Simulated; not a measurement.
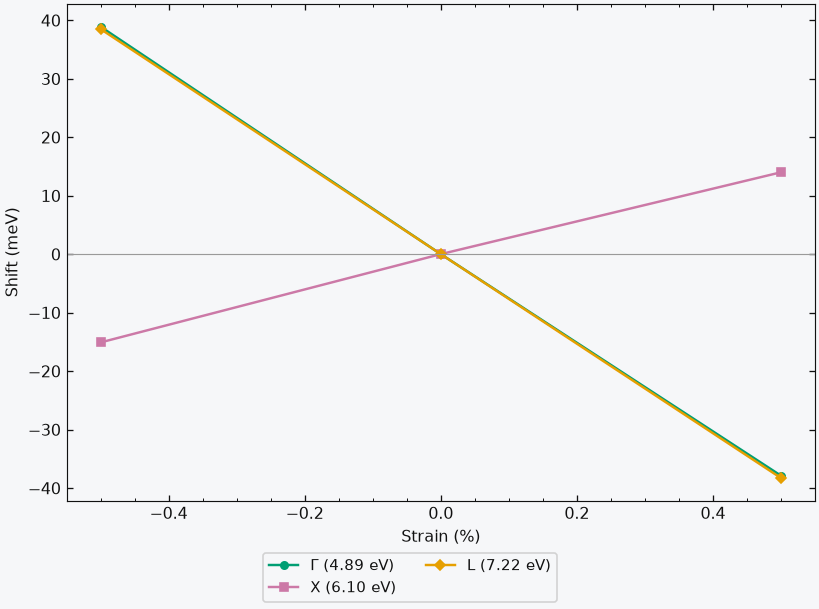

Shifts of the lowest conduction level at the points named, against the centre of the valence top at Γ (unstrained energies in the legend).

System: rocksalt RbBr, space group Fm-3m, 2 atoms in the primitive cell, in a cell relaxed beforehand; cubic a = 6.923 Å. Here all lengths are changed by ±0.5 %, and the atoms are carried along without relaxing. r2SCAN, all-electron LAPW, no spin polarisation, no spin-orbit coupling, 6×6×6 k mesh, fixed occupations.

How fast does each conduction level move?

For each 1 % of strain: −77 meV at Γ, +29 meV at X and −77 meV at L. Over dlnV = 3 % that gives deformation potentials of −2.6 eV at Γ, +1.0 eV at X and −2.6 eV at L, against the valence top.

Spin-orbit coupling is left out, which matters for Br. LDA, GGA and most meta-GGA functionals understate gaps.

Timing: 3 timed runs behind this (inputs of 2 atoms) took 8.3 to 8.5 s of wall time each, on one thread of Arm Neoverse V2. The hosts were shared with other jobs. The program was a development build.
